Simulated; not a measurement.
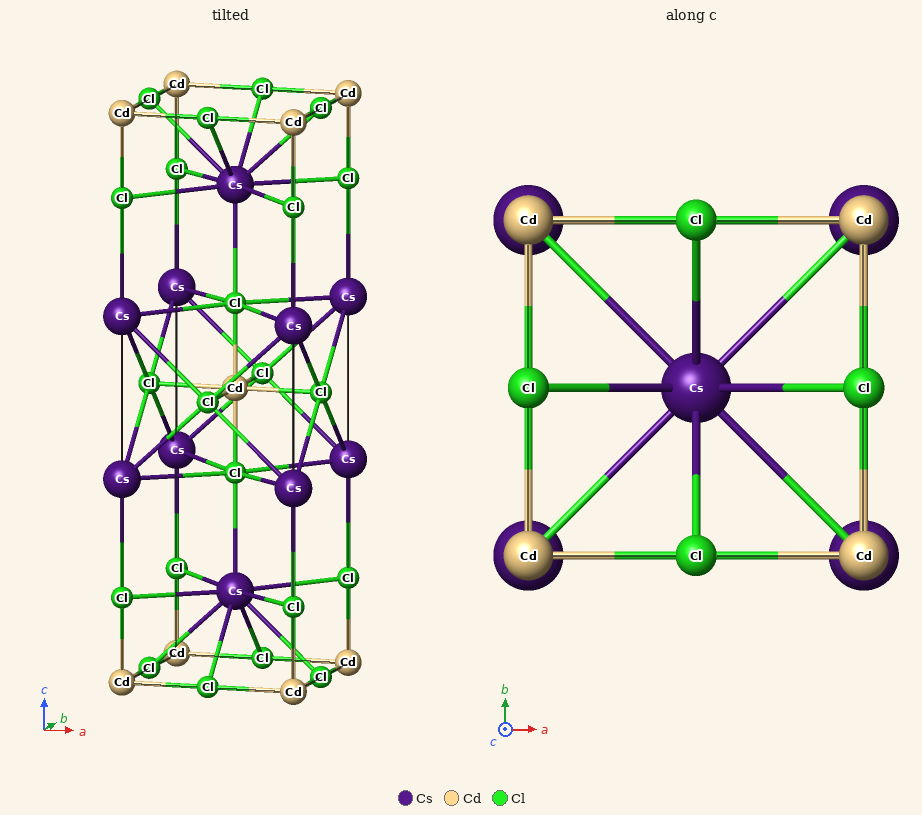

Crystal structure, ball-and-stick style, seen slightly off an axis and along the c axis. Atoms at the boundary of the conventional unit cell (the box) are drawn once for each face, edge or corner they touch. Cell: a = 5.25 Å, b = 5.25 Å, c = 16.85 Å, α = 90.00°, β = 90.00°, γ = 90.00°.

The picture shows a structure as deposited in the Crystallography Open Database, scaled to 99.6 % of the listed volume; the geometry isn't optimised. It was the input of a calculation with the program.

### Describe the arrangement of the atoms.

The compound is Cs$_{2}$CdCl$_{4}$. Its lattice is body-centred tetragonal, its space group I4/mmm (No. 139). Among the common structure types it is K₂NiF₄ type. Cell content 4 Cs, 2 Cd, 8 Cl; Z = 2. Every Cs atom has nine Cl at about 3.5 to 3.7 Å as neighbours. The neighbours of Cd are six Cl in an octahedral arrangement at about 2.5 to 2.6 Å. Cl takes two kinds of site: 4e with five Cs and one Cd in a distorted octahedral arrangement (about 3.5 to 3.7 Å to Cs, 2.5 Å to Cd); 4c with four Cs and two Cd in a distorted octahedral arrangement (about 3.6 Å to Cs, 2.6 Å to Cd). With all bonds counted the structure is a three-dimensional framework. Leaving out the bonds to Cs, what remains is CdCl4 layers parallel to (001).

Calculation details: unnamed code, DFT, PAW plane waves, PBE0; 420 eV cutoff, k-points about 0.63 Å⁻¹ apart, Fermi-Dirac smearing of 0.1 eV, no spin polarisation.

### Metal, semiconductor or insulator?

An insulator at this level, with a gap of 5.48 eV on the k-mesh.

### What charge does Bader's analysis assign to each element?

Cs +0.88 e; Cd +1.22 e; Cl -0.76 to -0.73 e.

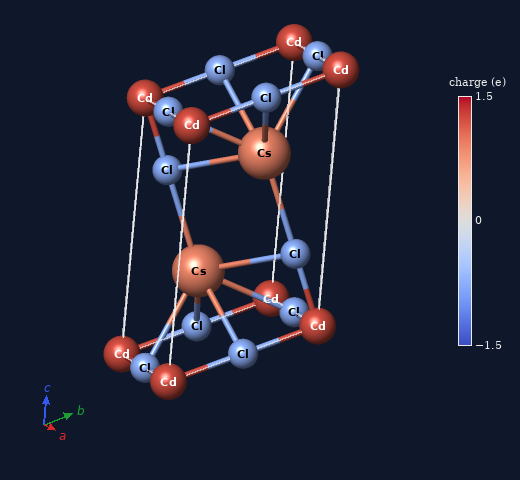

The atoms coloured by those charges. The run's cell of 7 atoms is drawn, so axes and origin can differ from the first picture.

### Do the forces and the stress vanish for this geometry?

No. The largest force is 0.56 eV/Å, on Cl. The pressure is 1.5 GPa, so the cell would expand.

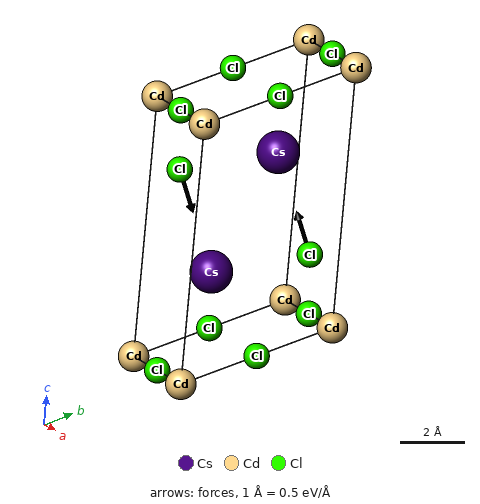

The forces as arrows. The run's cell of 7 atoms is drawn, so axes and origin can differ from the first picture.

The run behind this (7 atoms in its input) needed 47 s of wall time on 2 threads of Arm Neoverse V2. Launch command: `dft run input.yaml --threads 2 --pin off --max-ram 5120MiB --backend cpu --events-out ev --progress --plain --runs-dir out`. The host was shared, so the time is rough. The program was a development build.
